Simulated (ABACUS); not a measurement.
# P2Ru (Pnnm) in ABACUS: single point with PBEsol

Aim: the single point of P2Ru with PBEsol.

All numbers are computed with ABACUS 3.10.1; they aren't measurements. Logs are shortened: lines on timing, memory, paths and dates and some standing lists are left out, and cuts for length are marked.

**1. The structure**

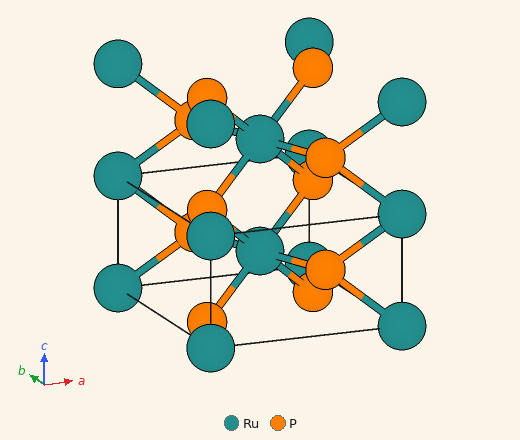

The structure, seen slightly off an axis (ruthenium teal, phosphorus orange).

**2. Single point, PBEsol**

INPUT

```
INPUT_PARAMETERS
suffix              P2Ru
calculation         scf
basis_type          pw
pseudo_dir          ./
latname             so
symmetry            1
dft_functional      pbesol
ecutwfc             40
pseudo_rcut         10
nspin               1
nbands              38
ks_solver           dav
smearing_method     fd
smearing_sigma      0.00367493
scf_thr             1e-08
scf_nmax            100
mixing_type         broyden
mixing_beta         0.7
cal_force           1
cal_stress          1
ecutrho             320
out_chg             1
out_pot             2
out_elf             0
kpar                4
```

STRU

```
ATOMIC_SPECIES
Ru 101.0700 ru_pbe_v1.2.uspp.F.UPF
P 30.9738 p_pbe_v1.5.uspp.F.UPF

LATTICE_CONSTANT
9.6695396071

LATTICE_PARAMETERS
1.1513807188 0.5610623620

ATOMIC_POSITIONS
Direct

Ru
0.0
2
0.5000000000 0.5000000000 0.5000000000 1 1 1
0.0000000000 0.0000000000 0.0000000000 1 1 1

P
0.0
4
0.3383000000 0.8727000000 0.5000000000 1 1 1
0.6617000000 0.1273000000 0.5000000000 1 1 1
0.8383000000 0.6273000000 0.0000000000 1 1 1
0.1617000000 0.3727000000 0.0000000000 1 1 1
```

KPT

```
K_POINTS
0
Gamma
4 4 7 0 0 0
```

Potentials or basis: GBRV ultrasoft 1.5 PBE, plane waves.

The run is started by

```sh
$ OMP_NUM_THREADS=1 mpirun -np 4 abacus > log
```

running log:

```text
ABACUS v3.10.1

               Atomic-orbital Based Ab-initio Computation at UStc

 ------------------------------------------------------------------------------------

 READING GENERAL INFORMATION
                           global_out_dir = OUT.P2Ru/
                           global_in_card = INPUT
                               pseudo_dir = ./
                              orbital_dir =
                                    DSIZE = 4
                                    GSIZE = 1

 READING UNITCELL INFORMATION
                                    ntype = 2
                  lattice constant (Bohr) = 9.66954
              lattice constant (Angstrom) = 5.1169

 READING ATOM TYPE 1
                               atom label = Ru
                      L=0, number of zeta = 1
                      L=1, number of zeta = 1
                      L=2, number of zeta = 1
             number of atom for this type = 2

 READING ATOM TYPE 2
                               atom label = P
                      L=0, number of zeta = 1
                      L=1, number of zeta = 1
                      L=2, number of zeta = 1
             number of atom for this type = 4

                        TOTAL ATOM NUMBER = 6
DIRECT COORDINATES
    atom                   x                   y                   z     mag                  vx                  vy                  vz
taud_Ru1            0.5000000000        0.5000000000        0.5000000000  0.0000        0.0000000000        0.0000000000        0.0000000000
taud_Ru2            0.0000000000        0.0000000000        0.0000000000  0.0000        0.0000000000        0.0000000000        0.0000000000
taud_P1            0.3383000000        0.8727000000        0.5000000000  0.0000        0.0000000000        0.0000000000        0.0000000000
taud_P2            0.6617000000        0.1273000000        0.5000000000  0.0000        0.0000000000        0.0000000000        0.0000000000
taud_P3            0.8383000000        0.6273000000        0.0000000000  0.0000        0.0000000000        0.0000000000        0.0000000000
taud_P4            0.1617000000        0.3727000000        0.0000000000  0.0000        0.0000000000        0.0000000000        0.0000000000

                          Volume (Bohr^3) = 584.047
                             Volume (A^3) = 86.5467

 Lattice vectors: (Cartesian coordinate: in unit of a_0)
                   +1                  +0                  +0
                   +0            +1.15138                  +0
                   +0                  +0           +0.561062
 Reciprocal vectors: (Cartesian coordinate: in unit of 2 pi/a_0)
                   +1                  -0                  +0
                   -0           +0.868522                  -0
                   +0                  -0            +1.78233
 The esolver type has been set to : ksdft_pw

                PAO radial cut off (Bohr) = 10

 Read in pseudopotential file is ru_pbe_v1.2.uspp.F.UPF
                     pseudopotential type = US
          exchange-correlation functional = PBE
                 nonlocal core correction = 1
                        valence electrons = 16
                                     lmax = 2
                           number of zeta = 5
                     number of projectors = 6
                           L of projector = 0
                           L of projector = 0
                           L of projector = 1
                           L of projector = 1
                           L of projector = 2
                           L of projector = 2
 XC functional updated to : pbesol
          exchange-correlation functional = PBESOL
                PAO radial cut off (Bohr) = 10

 Read in pseudopotential file is p_pbe_v1.5.uspp.F.UPF
                     pseudopotential type = US
          exchange-correlation functional = PBE
                 nonlocal core correction = 1
                        valence electrons = 5
                                     lmax = 2
                           number of zeta = 2
[... 5 lines left out ...]
                           L of projector = 2
                           L of projector = 2
 XC functional updated to : pbesol
          exchange-correlation functional = PBESOL
     initial pseudo atomic orbital number = 42

 SETUP THE ELECTRONS NUMBER
            electron number of element Ru = 16
      total electron number of element Ru = 32
             electron number of element P = 5
       total electron number of element P = 20
            AUTOSET number of electrons:  = 52
                           occupied bands = 26
                                   NBANDS = 38
                                   NLOCAL = 54

%%%%%%%%%%%%%%%%%%%%%%%%%%%%%%%%%%%%%%%%%%%%%%%%%%%%%%%%%%%%%%%%%%%%%%%%%%%%%%%%%%%%%%%%%%%%%%%%%%%%%%%%%%
 Warning: the number of valence electrons in pseudopotential > 8 for Ru: [Kr] 4d7 5s1
 Pseudopotentials with additional electrons can yield (more) accurate outcomes, but may be less efficient.
 If you're confident that your chosen pseudopotential is appropriate, you can safely ignore this warning.
%%%%%%%%%%%%%%%%%%%%%%%%%%%%%%%%%%%%%%%%%%%%%%%%%%%%%%%%%%%%%%%%%%%%%%%%%%%%%%%%%%%%%%%%%%%%%%%%%%%%%%%%%%

 SETUP THE PLANE WAVE BASIS
 energy cutoff for charge/potential (unit:Ry) = 160
            fft grid for charge/potential = [ 40, 45, 24 ]
                        fft grid division = [ 1, 1, 1 ]
        big fft grid for charge/potential = [ 60, 64, 32 ]
                                     nbxx = 122880
                                     nrxx = 43200

 SETUP PLANE WAVES FOR CHARGE/POTENTIAL
                    number of plane waves = 19967
                         number of sticks = 1367

 PARALLEL PW FOR CHARGE/POTENTIAL
     PROC   COLUMNS(POT)             PW
        1           1367          19967
 --------------- sum -------------------
        1           1367          19967
                            number of |g| = 2859
                                  max |g| = 378.815
                                  min |g| = 0

[... 55 lines left out ...]
                                       C6 = 0
                                       S1 = 1
                                       S3 = 0
                                       S4 = 0
                                       S6 = 0
                              POINT GROUP = C_2h
                                       C2 = 3
                                       C3 = 0
                                       C4 = 0
                                       C6 = 0
                                       S1 = 3
                                       S3 = 0
                                       S4 = 0
                                       S6 = 0
               POINT GROUP IN SPACE GROUP = D_2h

 SETUP K-POINTS
                                    nspin = 1
                   Input type of k points = Monkhorst-Pack(Gamma)
                                   nkstot = 112
                       right hand lattice = 1
(for reciprocal lattice: )
                             BRAVAIS TYPE = 8
                     BRAVAIS LATTICE NAME = 08. Orthorhombic P(simple)
                                    ibrav = 8
                       right hand lattice = 1
(for k-lattice: )
                             BRAVAIS TYPE = 8
                     BRAVAIS LATTICE NAME = 08. Orthorhombic P(simple)
                                    ibrav = 8
                       right hand lattice = 1
                        ROTATION MATRICES = 8
                               nkstot_ibz = 36
K-POINTS REDUCTION ACCORDING TO SYMMETRY
     IBZ    DIRECT_X    DIRECT_Y    DIRECT_Z  WEIGHT  ibz2bz
       1  0.00000000  0.00000000  0.00000000  0.0089       0
       2  0.25000000  0.00000000  0.00000000  0.0179       1
       3  0.50000000  0.00000000  0.00000000  0.0089       2
       4  0.00000000  0.25000000  0.00000000  0.0179       4
       5  0.25000000  0.25000000  0.00000000  0.0357       5
       6  0.50000000  0.25000000  0.00000000  0.0179       6
[... 22 lines left out ...]
      29  0.25000000  0.00000000  0.42857143  0.0357      49
      30  0.50000000  0.00000000  0.42857143  0.0179      50
[... 6 further k points ...]

                               nkstot now = 36
[... K-POINTS DIRECT COORDINATES: 36 rows ...]

           k-point number in this process = 9
       minimum distributed K point number = 9
[... stars of the k points ...]

[... K-POINTS CARTESIAN COORDINATES: 9 rows ...]

[... K-POINTS DIRECT COORDINATES: 9 rows ...]

 SETUP PLANE WAVES FOR WAVE FUNCTIONS
     energy cutoff for wavefunc (unit:Ry) = 40
              fft grid for wave functions = [ 40, 45, 24 ]
                    number of plane waves = 3049
                         number of sticks = 387

 PARALLEL PW FOR WAVE FUNCTIONS
     PROC   COLUMNS(POT)             PW
        1            387           3049
 --------------- sum -------------------
        1            387           3049

 SETUP NONLOCAL PSEUDOPOTENTIALS IN PLANE WAVE BASIS
 Ru non-local projectors:
 projector 1 L=0
 projector 2 L=0
 projector 3 L=1
 projector 4 L=1
 projector 5 L=2
 projector 6 L=2
 P non-local projectors:
 projector 1 L=0
 projector 2 L=0
 projector 3 L=1
 projector 4 L=1
 projector 5 L=2
 projector 6 L=2
      TOTAL NUMBER OF NONLOCAL PROJECTORS = 108

 Init Non-Local PseudoPotential table :
 Init Non-Local-Pseudopotential done.

                                     npwx = 2540

 Make real space PAO into reciprocal space.
       max mesh points in Pseudopotential = 787
     dq(describe PAO in reciprocal space) = 0.01
                                    max q = 763

 number of pseudo atomic orbitals for Ru is 5
WARNING: norm of atomic wavefunction # 4 of atomic type Ru is 0.999992, renormalized
WARNING: norm of atomic wavefunction # 5 of atomic type Ru is 0.999661, renormalized

 number of pseudo atomic orbitals for P is 2
WARNING: norm of atomic wavefunction # 2 of atomic type P is 0.999973, renormalized

 -------------------------------------------
 SELF-CONSISTENT
 -------------------------------------------
                                 init_chg = atomic

 PW ALGORITHM --------------- ION=   1  ELEC=   1--------------------------------

 Density error is 3.12046721107
                          Error Threshold = 0.01
----------------------------------------------------------
     Energy           Rydberg                 eV
----------------------------------------------------------
 E_KohnSham     -448.5732428926      -6103.1520736773
 E_Harris       -480.4986080862      -6537.5189510415
 E_Fermi        1.1679704663         15.8910534379
----------------------------------------------------------
[... 75 lines left out ...]
 Density error is 1.67894984817e-09
                          Error Threshold = 1.57469934773e-10
----------------------------------------------------------
     Energy           Rydberg                 eV
----------------------------------------------------------
 E_KohnSham     -450.2451438192      -6125.8994527703
 E_KS(sigma->0) -450.2451371604      -6125.8993621729
 E_Harris       -450.2449774386      -6125.8971890464
 E_band         -17.9197212244       -243.8103152228
 E_one_elec     -159.4514608449      -2169.4484219144
 E_Hartree      107.6845519941       1465.1234936964
 E_xc           -75.3167009724       -1024.7362877865
 E_Ewald        -323.1615206784      -4396.8380555711
 E_entropy(-TS) -0.0000133176        -0.0001811948
 E_descf        0.0000000000         0.0000000000
 E_exx          0.0000000000         0.0000000000
 E_Fermi        1.0396874150         14.1456729833
----------------------------------------------------------

 charge density convergence is achieved
 final etot is -6125.8994528 eV
 EFERMI = 14.145672983 eV
The vacuum level is 11.651255252 eV

 STATE ENERGY(eV) AND OCCUPATIONS    NSPIN == 1
 1/9 kpoint (Cartesian) = 0.0000 0.0000 0.0000 (2511 pws)
       1       -58.3712      0.0178571
       2       -58.3707      0.0178571
       3       -28.5490      0.0178571
       4       -28.5450      0.0178571
       5       -28.3916      0.0178571
       6       -28.3904      0.0178571
[... 230 lines left out ...]
      37        21.5350    2.34436e-66
      38        21.5350    2.34436e-66

[... levels at 3 further k points ...]

------------------------------------------------------------------------------------------
 TOTAL-FORCE (eV/Angstrom)
------------------------------------------------------------------------------------------
                       Ru1         0.0000000000         0.0000000000         0.0000000000
                       Ru2         0.0000000000         0.0000000000         0.0000000000
                        P1        -0.1302262774        -0.1327268020         0.0000000000
                        P2         0.1302262774         0.1327268020         0.0000000000
                        P3        -0.1302262774         0.1327268020         0.0000000000
                        P4         0.1302262774        -0.1327268020         0.0000000000
------------------------------------------------------------------------------------------

----------------------------------------------------------------
 TOTAL-STRESS (KBAR)
----------------------------------------------------------------
       -17.3483685963         0.0000000000         0.0000000000
         0.0000000000       -22.3117566369         0.0000000000
         0.0000000000         0.0000000000       -16.0025724838
----------------------------------------------------------------
 TOTAL-PRESSURE: -18.554233 KBAR

 --------------------------------------------
 !FINAL_ETOT_IS -6125.8994527703271160 eV
 --------------------------------------------
```

Run time: 2.9 min. Hardware: 4 MPI ranks of Intel Xeon at 2.50GHz (Skylake/Cascade Lake), shared host; peak memory 1.2 GiB.

What came out:

```
Free energy            : -6125.8995 eV
Pressure               : -1.9 GPa
Largest force          : 0.186 eV/Å
Band gap on the k mesh : 0.54 eV, indirect (least direct gap 1.03 eV)
```

Forces on the atoms (eV/Å):
```
Ru   0.000  0.000  0.000
Ru   0.000  0.000  0.000
P   -0.130 -0.133  0.000
P    0.130  0.133  0.000
P   -0.130  0.133  0.000
P    0.130 -0.133  0.000
```

Stress tensor (GPa, compression positive):
```
-1.73  0.00  0.00
 0.00 -2.23  0.00
 0.00  0.00 -1.60
```

Levels at points of the mesh, in eV from the valence-band top:
| k point | band 24 | band 25 | band 26 | band 27 | band 28 | band 29 |
| --- | --- | --- | --- | --- | --- | --- |
| (0.00, 0.00, 0.00) | -0.83 | -0.53 | -0.27 | 1.60 | 3.13 | 3.48 |
| (0.50, 0.00, 0.00) | -1.04 | -0.51 | -0.51 | 3.82 | 3.82 | 3.91 |
| (0.00, 0.50, 0.00) | -0.62 | -0.61 | -0.61 | 2.81 | 2.81 | 3.09 |
| (0.50, 0.50, 0.00) | -0.49 | -0.39 | -0.39 | 2.65 | 2.65 | 4.17 |

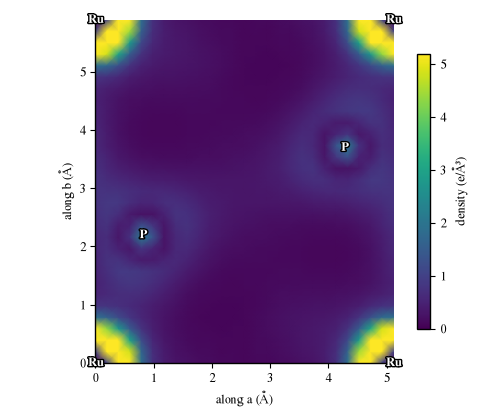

Electron density as the program wrote it (valence pseudo-density) in the ab plane at z = 0.000 (fractional), which holds Ru and P.

Caveat: there are fewer bands than atomic start orbitals, so a level may be missed at k points of high symmetry; the potentials were made for another functional, which shifts forces and pressure; an odd mesh through Γ misses points on the zone boundary, where band edges often lie.
